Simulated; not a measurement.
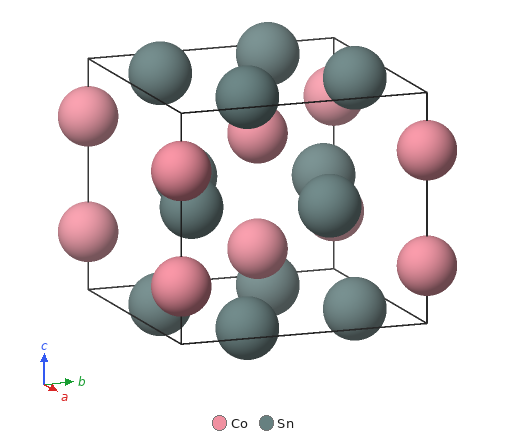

Figure: spheres-only view slightly off an axis. Atoms at the boundary of the conventional unit cell (the box) are drawn once for each face, edge or corner they touch. Cell: a = 6.324 Å, b = 6.324 Å, c = 5.701 Å, α = 90.00°, β = 90.00°, γ = 90.00°.

Notes on the structure:

- Its composition is CoSn2.
- Space group: I4/mcm (No. 140). Lattice: body-centred tetragonal.
- Cell content 4 Co, 8 Sn; Z = 4.

The structure was taken from a structure based on an entry of the Crystallography Open Database. It was relaxed with DFT PBE, scalar-relativistic, plane waves, PAW under a constraint or pressure on the cell, so some stress remains.

Timing: the PBE cell relaxation behind this (12 atoms in its input) took 6.8 min of wall time on one thread of Intel Xeon at 2.7 GHz, with a peak memory of 1.1 GiB. The host was shared with other jobs. The program was a development build.
